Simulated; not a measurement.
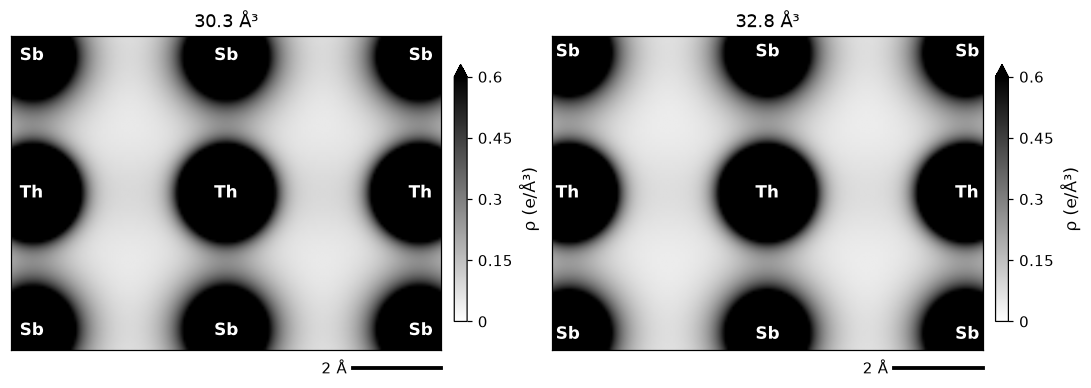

ThSb. The valence electron density of cells scaled evenly to different volumes (given per atom above each panel), on the (101̄) plane of each (indices in the axes of the cell below), at one length scale and on one colour scale.

Computed without spin polarisation.

These are results of DFT, PBE, PAW with the program's default frozen-core files, scalar-relativistic, not measurements.

Core electrons are frozen (PAW), and the valence fields are smoothed inside the atomic spheres.

The largest cell:

```
Th Sb
1.0
     0.00000    3.20057    3.20057
     3.20057    0.00000    3.20057
     3.20057    3.20057    0.00000
Th Sb
1 1
Cartesian
  0.0000 0.0000 0.0000
  3.2006 3.2006 3.2006
```

| volume (Å³/atom) | Th–Sb contact in the plane (Å) | ρ at its midpoint (e/Å³) | pressure (GPa) | 
| --- | --- | --- | --- |
| 30.26 | 3.116 | 0.267 | 6.0 | 
| 31.52 | 3.159 | ? | ? | 
| 32.79 | 3.201 | 0.238 | −1.1 | 

What values belong in the row with question marks?

Answer. Over the known rows ln ρ falls by 1.35 per Å of Th–Sb distance (the line through the two), which gives 0.252 e/Å³ at 3.159 Å; the calculation gives 0.252 e/Å³. For the pressure, a straight line in volume between the neighbouring rows gives 2.5 GPa; the calculation gives 2.1, lower because pressure rises ever faster on compression.

Time and hardware: 3 timed runs behind this (inputs of 2 atoms) took 4.6 to 13 s of wall time each, on one thread of Intel Xeon Platinum 8559C (Emerald Rapids). Launch command: `dft run input.yaml --threads 1 --pin off --max-ram 2048MiB --backend cpu --events-out ev --progress --plain --runs-dir out`. The hosts were shared, and the program was a development build.
